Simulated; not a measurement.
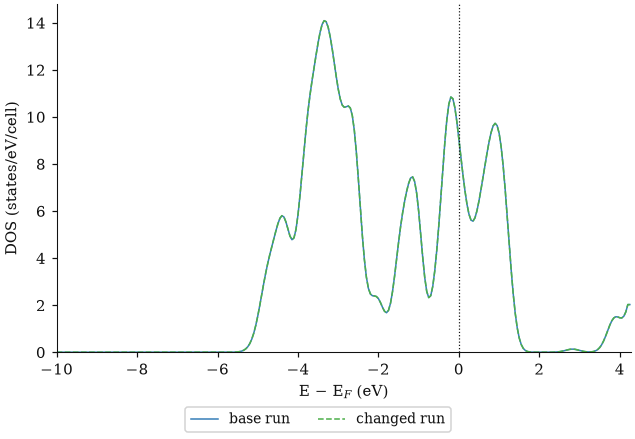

Densities of states of two runs on KFeS2, space group C2/c, 8 atoms in the cell, each from its own Fermi level, built from the levels of each run's k mesh with Gaussians 0.4 eV wide, which blur the band edges.

Base run: DFT with PBE, PAW plane waves, no spin polarisation, 3×3×4 k mesh, 420 eV cutoff, Fermi-Dirac smearing of 0.1 eV.

The second run changes crystal.symmetry from { tolerance: 0.0003 } to { detect: false }.

What does the change do to the electronic structure?

Answer. Almost nothing at this scale: the two curves lie nearly on top of each other. Both runs have no gap on their mesh. The free energy is unchanged within 0.1 meV an atom.

On the base run: The run has no spin polarisation, so a magnetic state may lie lower. The atoms aren't at rest in this cell (largest force 1.6 eV/Å), so the relaxed material can differ.

Timing: of two timed runs behind this (inputs of 8 atoms), the shorter took 5.1 s of wall time and the longer 10 s, on one thread of Intel Xeon 6975P-C (Granite Rapids). The hosts were shared, and the program was a development build.
